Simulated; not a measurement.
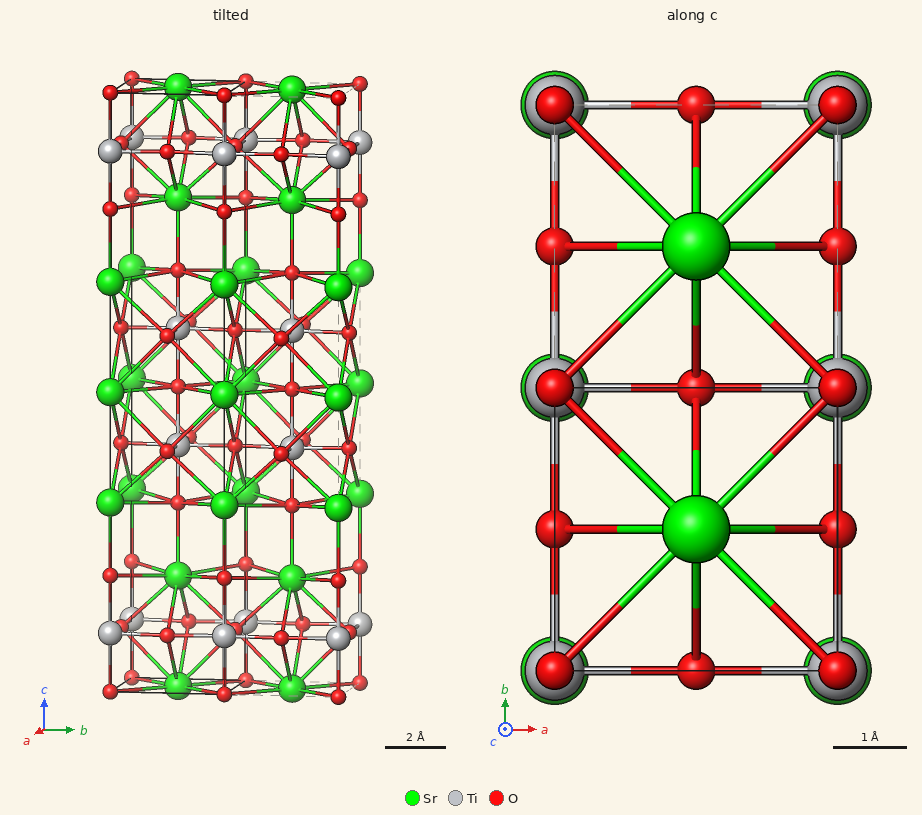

View slightly off an axis and along the c axis, drawn as a ball-and-stick model. Solid lines give the conventional unit cell, repeated here 1×2×1 times.

Sr3Ti2O7, space group I4/mmm (No. 139), a = 3.89 Å, b = 3.89 Å, c = 20.21 Å, α = 90.00°, β = 90.00°, γ = 90.00°.

Level of theory and settings: DFT, PBEsol, plane waves, PAW, a basis cut at 420 eV, k-points about 0.29 Å⁻¹ apart, no spin polarisation.

Does it come out as a metal, or with a gap?

A semiconductor at this level, with a gap of 1.93 eV, indirect; the smallest direct gap is 2.18 eV.

What is the mean of the ε∞ tensor's diagonal?

ε∞ averages 5.4.

Starting structure: a structure listed in the Materials Project. Earlier steps of the study, as a rule a relaxation of our own, may have changed the cell and positions, so they can lie some per cent off the listed ones. The program was used for an electronic-structure calculation on it.

Time and hardware: the PBEsol phonon run behind this needed 4.8 min of wall time on one NVIDIA H100 GPU, with 2 threads of AMD EPYC 7R13 (Zen 3). The host was shared, and the program was a development build.
